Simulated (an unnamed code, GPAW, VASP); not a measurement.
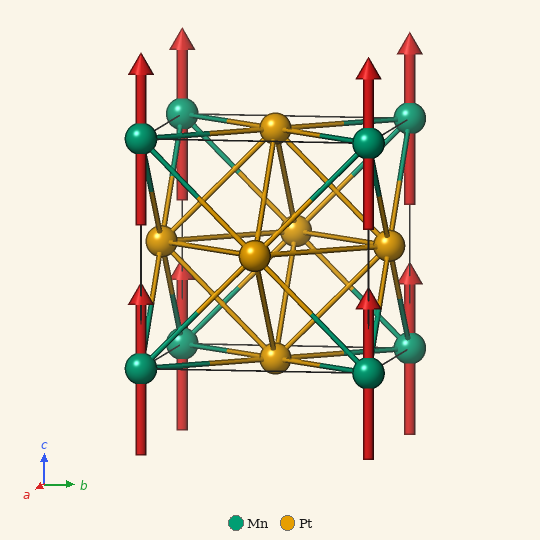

MnPt₃, Cu₃Au (L1₂) type, space group Pm-3m (No. 221), a = 3.900 Å, b = 3.900 Å, c = 3.900 Å, α = 90.00°, β = 90.00°, γ = 90.00°. The run's cell of 4 atoms, with the site moments from unnamed-code LAPW (all-electron) as arrows (above 0.25 μB; red up, blue down). The cell is a structure as deposited in the Crystallography Open Database.

One fixed geometry in three programs or potential sets. Alike in all runs: functional PBE; k mesh 7 × 7 × 7 on the run's cell of 4 atoms; occupations fermi-dirac, width 0.05 eV; collinear spin, ferromagnetic start; no spin-orbit coupling. All runs are metallic.

```tsv
program	pressure (GPa)	net moment (μB per cell of 4)
unnamed-code LAPW (all-electron)	4.7	4.23
VASP (PBE potentials, release 64 Pt, Mn_pv)	4.4	4.23
GPAW (PAW data 1.2.1)	?	?
```

Question: Estimate the row of GPAW (PAW data 1.2.1).

Answer: A pressure of 4.8 GPa and a moment of 4.21 μB. The other rows span 4.4 to 4.7 GPa and 4.23 to 4.23 μB.

Plane-wave pressures hold the error of each finite cutoff. Each run keeps the magnetic state that it reached from a ferromagnetic start.

Caveat: a cell with one magnetic atom can't hold antiferromagnetic order, which such compounds often take.

Run times:

- unnamed code: 24 s of wall time on 4 threads of an Arm Neoverse V2, started by `dft run input.yaml --threads 4 --pin off --max-ram 12288MiB --backend cpu --events-out ev --progress --plain --runs-dir out`.
- VASP: started by `mpirun -np 1 vasp_std > vasp.out`.
- GPAW: started by `OMP_NUM_THREADS=1 python run.py`.

Timed once on a host shared with other jobs, which can slow it. A run may also have computed things that aren't shown. The unnamed code was a development build.
